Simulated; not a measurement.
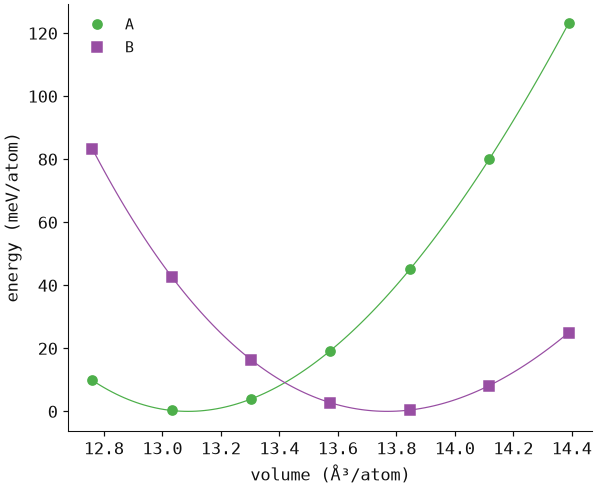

The figure compares two calculations of the energy against volume, each curve from its own zero. The first is for Ru, space group P6_3/mmc (No. 194).

The cell holds 2 atoms.

Method: plane-wave DFT, no spin polarisation; energies at scaled volumes of the given cell, shape and fractions fixed, counted from the fit's minimum, third-order Birch-Murnaghan fit. Level: PBE.

- k mesh: 11×11×6
- occupations: Fermi–Dirac
- smearing width: 0.05 eV
- potentials: built-in PAW
- wave cutoff: 420 eV
- density cutoff: 1680 eV

In the second, the level changes from PBE to LDA.

Which of A and B is the second calculation, and what did the change do?

Answer. A. The equilibrium volume falls from 13.77 to 13.09 Å³/atom (−4.9 %) and the bulk modulus rises from 312 to 366 GPa (+17 %). As usual, the local density approximation binds more tightly than this gradient-corrected functional.

For both, limits of the calculation: the atomic fractions, and in a volume scan the shape, are frozen while scaling, which makes layered, chain and framework solids too stiff.

V0 and the bulk modulus come from third-order Birch–Murnaghan fits.

Wall time of the runs with 2 atoms in the input: PBE single point (7 runs), 0.75 to 1.1 s each; LDA single point (7 runs), 0.81 to 1.2 s each; PBE equation of state, 6.2 s; LDA equation of state, 6.5 s. They ran on 2 threads of Intel Xeon Platinum 8375C (Ice Lake). This isn't a like-for-like benchmark. The hosts were shared, and the program was a development build.
